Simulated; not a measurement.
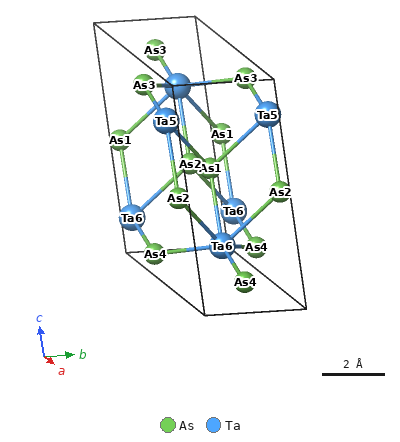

**Figure 1.** The input geometry (ball-and-stick view of the cell 2 times as large as that of the calculation, set on its symmetry axes, seen slightly off an axis; atoms are numbered from 1 in the order of the input). An atom can appear more than once, as a periodic image.

Single-point calculation, with input and output: TaAs2

- system: TaAs2 (6 atoms in the cell)
- method: DFT PBEsol, scalar-relativistic, plane waves, PAW, no spin polarisation

The structure derives from a Materials Project entry. Figures and captions count atoms from 1; the log counts them from 0 in places.

Log:
```
Engine: dft, x86_64-unknown-linux-gnu
Pseudopotentials: kind: paw
Pseudopotential: As, paw, valence charge 15, recommended cutoff 420 eV (normal), As.paw
Pseudopotential: Ta, paw, valence charge 13, recommended cutoff 420 eV (normal), Ta.paw
Functional definition: PBEsol
  exchange = pbesol_x
  correlation = pbesol_c
Crystal: 6 atoms, lattice volume = 108.446 Å³
Basis set: ecut = 420 eV, 2141 PW (Γ), exchange–correlation on 72×72×108 points (8 copies of the dense FFT grid, shifted against one another)
Bands: 52, of which v1, the nominal top of the filled ones, is band 43 counted from 1 (42 counted from 0)
Symmetry: 4 space group operations
Space group: C2/m (ITA 12), of the structure as read, at distance tolerance 4.8e-5 Å
k-points: 47 of 144
Non-local potential: As, projectors of the file, l = 0: 2, l = 1: 2, l = 2: 3, l = 3: 1
Non-local potential: Ta, projectors of the file, l = 0: 3, l = 1: 2, l = 2: 2, l = 3: 1
PAW form: soft (Blöchl's): semilocal exchange-correlation on the pseudo side does not see the compensation charge
PAW frozen core: As, regenerated for the run's functional, and the local potential with it (the file was generated under x = pbe(κ = 0.804, μ = 0.2195149727645171), c = pbe(β = 0.06672455060314922))
PAW frozen core: Ta, regenerated for the run's functional, and the local potential with it (the file was generated under x = pbe(κ = 0.804, μ = 0.2195149727645171), c = pbe(β = 0.06672455060314922))
PAW one-centre angular grid: As, 590 points (default); XC on 64 Gauss nodes
PAW one-centre angular grid: Ta, 590 points (default); XC on 64 Gauss nodes
Initial density: superposition of atomic densities (neutral atoms: chi_scale 0, normalization atom), corrected by the library's trained network
Initial wavefunctions: pseudopotential atomic-orbital guess
Functional: x = pbesol(κ = 0.804, μ = 0.12345679012345678), c = pbesol(β = 0.046)
SCF iter   1: F=—  HF=-38868.235274 eV  |F-HF|=—  |Δ(HF+E_count)|=         —  Δρ=4.72e-3  dr2=2.26e-2  ethr=1.77e-3  ⟨swp⟩=5.7  Hψ=8837  notcnv=0
preconditioner: auto → Resta (q_TF=auto, 2.625 Å⁻¹)  ε∞=6.8  [insulator: Δε(μ)=0.109 eV  Ē_g=8.102 eV  σ=0.100 eV  W_gap=0.55  n_scr=30 (ndim 8)  ℏωp=19.5 eV  f_vac=0.000  D(μ)=0.63/eV (n_scr^D=2)  ε∞_Penn≈6.8]
SCF iter   2: F=—  HF=-38868.233154 eV  |F-HF|=—  |Δ(HF+E_count)|=   2.12e-3  Δρ=2.64e-3  dr2=6.14e-3  ethr=2.63e-5  ⟨swp⟩=1.0  Hψ=2863  notcnv=0
preconditioner: auto → Kerker (q_TF=auto, 2.625 Å⁻¹)  [metal: Δε(μ)=0.094 eV  Ē_g=8.105 eV  σ=0.100 eV  W_gap=0.49  n_scr=30 (ndim 8)  ℏωp=19.5 eV  f_vac=0.000  D(μ)=0.66/eV (n_scr^D=2)]
SCF iter   3: F=—  HF=-38868.233521 eV  |F-HF|=—  |Δ(HF+E_count)|=   3.68e-4  Δρ=5.30e-4  dr2=3.72e-4  ethr=7.13e-6  ⟨swp⟩=2.0  Hψ=2823  notcnv=0
SCF iter   4: F=—  HF=-38868.233479 eV  |F-HF|=—  |Δ(HF+E_count)|=   4.22e-5  Δρ=1.45e-4  dr2=2.30e-5  ethr=4.33e-7  ⟨swp⟩=2.0  Hψ=4221  notcnv=0
SCF iter   5: F=—  HF=-38868.233555 eV  |F-HF|=—  |Δ(HF+E_count)|=   7.60e-5  Δρ=2.74e-5  dr2=1.09e-6  ethr=2.67e-8  ⟨swp⟩=2.0  Hψ=4220  notcnv=0
SCF iter   6: F=—  HF=-38868.233554 eV  |F-HF|=—  |Δ(HF+E_count)|=   8.28e-7  Δρ=1.26e-5  dr2=1.86e-7  ethr=1.16e-10  ⟨swp⟩=9.2  Hψ=12149  notcnv=0
SCF iter   7: F=-38868.233554 eV  HF=-38868.233554 eV  |F-HF|=7.52e-8  |Δ(HF+E_count)|=   1.94e-8  Δρ=4.32e-6  dr2=2.93e-8  ethr=1.16e-10  ⟨swp⟩=4.0  Hψ=8145  notcnv=0
SCF 1 converged in 7 iterations: F = -38868.233554 eV  dr2 = 2.93e-8
  greatest PAW one-centre occupation: 1.000 electrons in one spin orbital (limit 2), on the Ta atom at site 5 (counted from 0), in its partial waves of l = 0
SCF converged after 7 iterations
Free energy (F): -38868.233554 eV
Harris-Foulkes:  -38868.233554 eV  (|F-HF|=7.52e-8)
Internal energy: -38868.230160 eV  (E = F + TS)
E sigma→0 (E₀):  -38868.231857 eV
Entropy (-TS):   -0.003394 eV (-0.566 meV/atom)
Fermi energy:    14.844092 eV
--- Per-component energies (eV) ---
  E_band       = -983.826697
  E_kinetic    = 1149.209990
  E_local      = -7120.064543  (includes V_loc(G=0)·N_el)
  E_nonlocal   = -2637.181187
  E_hartree    = 3831.824116
  E_xc         = -751.775632
  E_vxc        = -728.834207  (∫ρ·V_xc dr)
  E_paw        = -23719.644456  (= ΣΔE_a)
  E_vpaw       = 689.404085  (= ΣTr[D̂ρ^β])
  E_aug_tail   = 0.000336  (compensation charges beyond the density's cutoff)
  E_ewald      = -9624.891792
  E_core_change = 4.293008  (= ΣΔE_core)
  E_smearing   = -0.003394  (= −TS)
  E_closure    = 0.000000  (closes the sum)
  Σ components = -38868.233554   (vs F -38868.233554, Δ=0.00e0)
--- Forces (eV/Å), atoms counted from 1 ---
  atom   1  As     0.17378757    -0.00000000    -0.01396867
  atom   2  As    -0.17378757     0.00000000     0.01396867
  atom   3  As     0.07277143    -0.00000000    -0.06450512
  atom   4  As    -0.07277143     0.00000000     0.06450512
  atom   5  Ta     0.02316457    -0.00000000     0.04153246
  atom   6  Ta    -0.02316457     0.00000000    -0.04153246
  max |Σ_I F_I| component: 2.78e-17 eV/Å
--- Stress (GPa, compression-positive) ---
       -2.408473      -0.000000       0.082074
       -0.000000      -3.926872      -0.000000
        0.082073      -0.000000      -3.106736
  P = ⅓ Tr σ = -3.1474 GPa (-31.474 kbar)
--- Band table (eV; the first three rows and the last of 47) ---
  k-point 0: bands = ["-53.1646", "-53.1513", "-20.8312", "-20.7688", "-20.7607", "-20.7578", "-20.7208", "-20.6910", "-20.6806", "-20.6776", "-20.6693", "-20.6514", "-20.5699", "-20.5487", "-20.5459", "-20.5434", "-20.5393", "-20.5243", "-20.5214", "-20.5192", "-20.5101", "-20.5046", "-19.7971", "-19.6909", "-19.6839", "-19.6280", "-19.6086", "-19.5091", "0.7201", "2.7290", "4.5328", "6.1221", "8.6351", "9.1505", "10.0065", "11.9754", "12.7333", "12.8356", "12.9226", "12.9771", "13.7278", "13.9077", "14.4654", "15.7788", "16.1013", "16.6413", "17.7341", "18.0923", "18.5729", "18.6995", "19.6714", "19.7244"]
  k-point 1: bands = ["-53.1645", "-53.1513", "-20.8311", "-20.7689", "-20.7607", "-20.7590", "-20.7207", "-20.6910", "-20.6807", "-20.6779", "-20.6693", "-20.6511", "-20.5692", "-20.5489", "-20.5459", "-20.5434", "-20.5395", "-20.5248", "-20.5210", "-20.5192", "-20.5101", "-20.5049", "-19.7860", "-19.6985", "-19.6789", "-19.6305", "-19.6061", "-19.5165", "0.9068", "2.2846", "4.7430", "6.1508", "8.7856", "9.5411", "9.9362", "11.9049", "12.1435", "12.6058", "13.0496", "13.0880", "13.9181", "13.9299", "13.9811", "15.8533", "16.3654", "16.4340", "17.6266", "17.9558", "18.6956", "18.7603", "19.6542", "19.8575"]
  k-point 2: bands = ["-53.1645", "-53.1514", "-20.8310", "-20.7689", "-20.7607", "-20.7602", "-20.7207", "-20.6911", "-20.6807", "-20.6782", "-20.6694", "-20.6507", "-20.5685", "-20.5490", "-20.5458", "-20.5433", "-20.5398", "-20.5253", "-20.5207", "-20.5192", "-20.5101", "-20.5052", "-19.7733", "-19.7054", "-19.6760", "-19.6327", "-19.6041", "-19.5242", "1.2758", "1.7177", "4.8853", "6.1703", "9.1906", "9.5717", "10.3672", "10.8446", "12.6215", "12.6741", "12.7315", "12.9465", "13.3947", "14.0785", "14.5307", "14.8909", "17.0032", "17.1292", "17.1576", "17.8156", "18.2747", "18.8007", "19.4425", "20.0416"]
  k-point 46: bands = ["-53.1645", "-53.1513", "-20.8395", "-20.8023", "-20.7389", "-20.7271", "-20.7170", "-20.7085", "-20.6839", "-20.6732", "-20.6607", "-20.6557", "-20.5555", "-20.5541", "-20.5512", "-20.5398", "-20.5368", "-20.5341", "-20.5251", "-20.5181", "-20.5093", "-20.4958", "-19.7932", "-19.7196", "-19.6689", "-19.6361", "-19.6106", "-19.5101", "2.3428", "2.4967", "3.7453", "3.9624", "8.4724", "8.9806", "12.3334", "12.7789", "12.7814", "12.8200", "13.0664", "13.7860", "14.0246", "14.1789", "14.9460", "15.4587", "15.9671", "16.2334", "16.8884", "17.7040", "17.9668", "18.3518", "18.7158", "19.2637"]
```

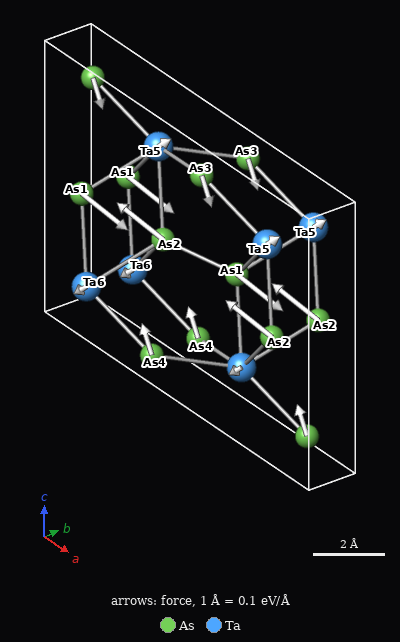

**Figure 2.** Forces on the atoms as white arrows (ball-and-stick view of the cell 2 times as large as that of the calculation, set on its symmetry axes, seen slightly off an axis; atoms are numbered from 1 in the order of the input). The largest act on As1, As2 (0.17 eV/Å); As3, As4 (0.10 eV/Å). The geometry is not a stationary point of this energy.

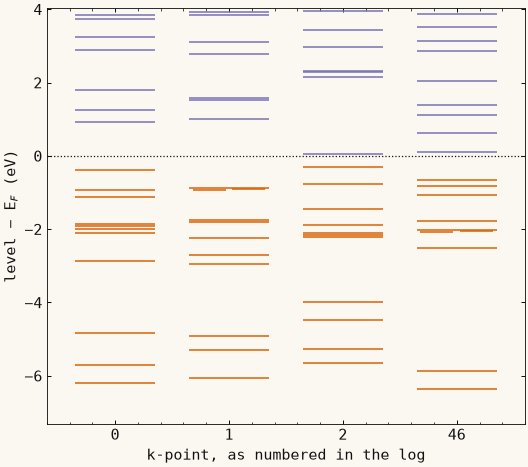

**Figure 3.** Kohn–Sham levels near the Fermi level (dotted) at the few k-points that the log prints; levels within 0.02 eV of each other stand side by side. The system is metallic on the full mesh.

The run was set up as follows.

Input:
```yaml
crystal:
  lattice:
    - [4.6837499799, -1.7099527151, 0.0]
    - [4.6837499799, 1.7099527151, 0.0]
    - [-3.8745666132, 0.0, 6.7702723144]
  atoms:
    - { symbol: As, position: [0.13975319, 0.13975319, 0.52783753] }
    - { symbol: As, position: [0.86024681, 0.86024681, 0.47216247] }
    - { symbol: As, position: [0.5943456, 0.5943456, 0.89408287] }
    - { symbol: As, position: [0.4056544, 0.4056544, 0.10591713] }
    - { symbol: Ta, position: [0.84251006, 0.84251006, 0.80383671] }
    - { symbol: Ta, position: [0.15748994, 0.15748994, 0.19616329] }
basis:
  ecutwfc: 420
kpoints:
  mp_grid: { grid: [6, 6, 4] }
hamiltonian:
  xc: pbesol
scf:
  occupations: { method: gaussian, width: 0.1 }
output:
  forces: true
  stress: true
  eigenvalues: true
```

Launched with:
```bash
dft run input.yaml --threads 8 --pin off --max-ram 15360MiB --backend cpu --events-out ev --progress --plain --runs-dir out
```

Key numbers:

```csv
quantity,value
outcome,converged
space group (tolerance 0.01 Å),C2/m (12)
electrons treated,86
free energy,−38868.2336 eV
Fermi energy,14.844 eV
gap on the k-point mesh,none (metallic)
pressure,−3.15 GPa
largest force (length of the vector),0.174 eV/Å
hardware,"8 threads of Intel Xeon @ 2.50GHz (Skylake/Cascade Lake), 189 GiB of memory available, shared host"
wall time,4.7 s (CPU time 29 s)
peak memory,0.74 GiB
```

Remarks:

Spin–orbit coupling is left out, which matters for Ta.
